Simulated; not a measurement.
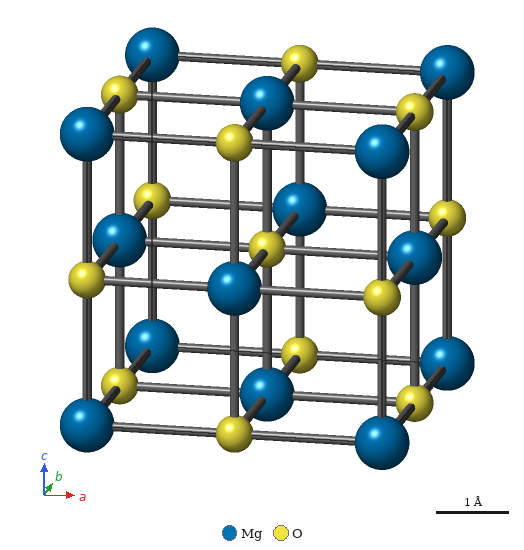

Drawn in the ball-and-stick manner and seen slightly off an axis. The frame is the conventional unit cell; atoms at its boundary are shown with their periodic copies. Cell: a = 4.25 Å, b = 4.25 Å, c = 4.25 Å, α = 90.00°, β = 90.00°, γ = 90.00°.

The structure comes from a structure as deposited in the Crystallography Open Database. Earlier steps of the study may have refined or changed the cell and positions. It went into a calculation with the program.

Q: Caption:

A: The stoichiometry is MgO. The space group is Fm-3m (No. 225); the lattice is face-centred cubic. The structure is of the kind named rock salt (NaCl type). In the cell are 4 Mg, 4 O, which makes 4 formula units. The Mg atoms are each bonded to six O in an octahedral arrangement at about 2.1 Å. O is coordinated by six Mg in an octahedral arrangement at about 2.1 Å. The bonds build a three-dimensional framework.

Run with DFT LDA, scalar-relativistic, plane waves, PAW and these settings: E_cut = 420 eV, k-points about 0.26 Å⁻¹ apart, Gaussian smearing of 0.02 eV, no spin polarisation.

Q: What is the electronic character?

A: An insulator at this level, with a gap of 4.37 eV, direct.

Q: What are the atomic charges by Bader's partition?

A: Mg +1.70 e; O -1.70 e.

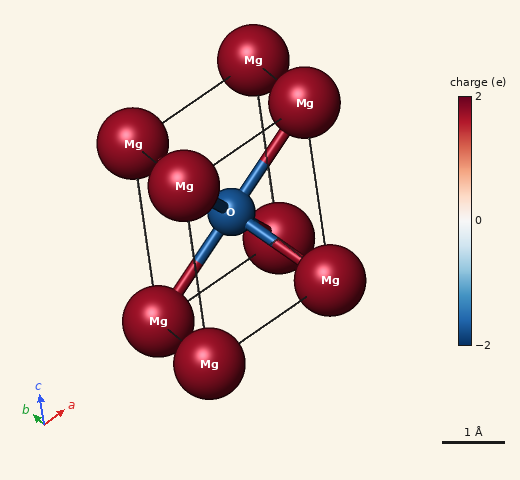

The atoms coloured by those charges. The run's cell of 2 atoms is drawn, so axes and origin can differ from the first picture.

Q: Is the structure in equilibrium?

A: No. All forces vanish to within 0.01 eV/Å. The pressure is -10.1 GPa, so the cell would contract.

Run time: a run of the LDA single point behind this (2 atoms in its input) took 9.2 s on one thread of Intel Xeon 6975P-C (Granite Rapids), with a peak memory of 0.3 GiB. Launch command: `dft run input.yaml --threads 1 --pin off --max-ram 2560MiB --backend cpu --events-out ev --progress --plain --runs-dir out`. The host was shared, and the program was a development build.
